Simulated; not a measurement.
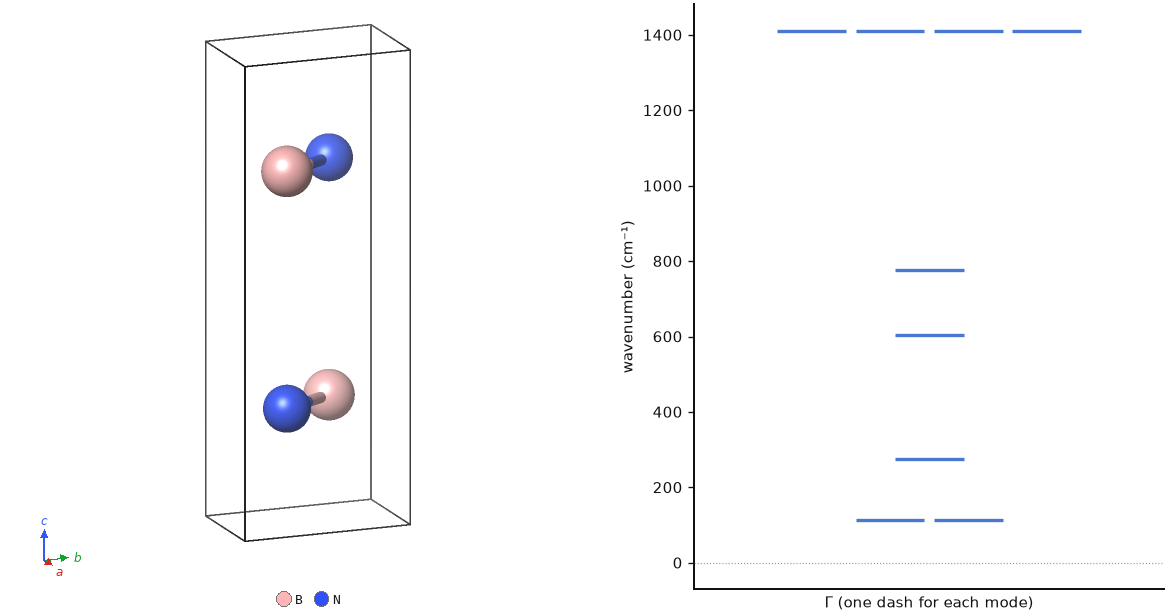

The plot gives the computed zone-centre optical phonon frequencies (the three acoustic modes are left out) for BN, space group P6_3/mmc (No. 194). The conventional cell is drawn beside the plot.

Starting cell:
```cif
data_structure
_symmetry_space_group_name_H-M 'P 1'
_symmetry_Int_Tables_number 1
_cell_length_a 2.4802
_cell_length_b 2.4802
_cell_length_c 5.4562
_cell_angle_alpha 90.000
_cell_angle_beta 90.000
_cell_angle_gamma 120.000
_cell_volume 29.07
loop_
_atom_site_label
_atom_site_type_symbol
_atom_site_fract_x
_atom_site_fract_y
_atom_site_fract_z
_atom_site_occupancy
B1 B 0.33333 0.66667 0.25000 1
B2 B 0.66667 0.33333 0.75000 1
N1 N 0.33333 0.66667 0.75000 1
N2 N 0.66667 0.33333 0.25000 1
```

Computed with an electronic-structure code: harmonic phonon frequencies at the zone centre with atoms at rest in the given cell, without the long-range term of polar modes, the three translations left out, imaginary frequencies are negative; plane waves with PAW datasets, Γ-centred k mesh. Level: PBEsol, no spin polarisation.

- wave cutoff: 420 eV
- k mesh: 12×12×4
- occupations: fixed
- pressure: 15 GPa
- phonon method: linear response

Question: Is the structure dynamically stable by these modes?

Answer: No frequency is imaginary, so the structure is stable to these displacements (zone-boundary modes weren't tested here).

Question: What is the highest frequency?

Answer: The highest mode lies at 1417.2 cm⁻¹ (without the field of polar modes).

Question: List the optical modes with their degeneracies.

Answer: 114.0 (×2), 275.2, 603.2, 776.2, 1411.0 (×2), 1417.2 (×2) cm⁻¹.

The PBEsol phonon run behind this needed 1.9 min of wall time on one thread of Arm Neoverse N1. The command was `dft run input.yaml --threads 1 --pin off --max-ram 1228MiB --backend cpu --events-out ev --progress --plain --runs-dir out`. The host was shared with other jobs. The program was a development build.
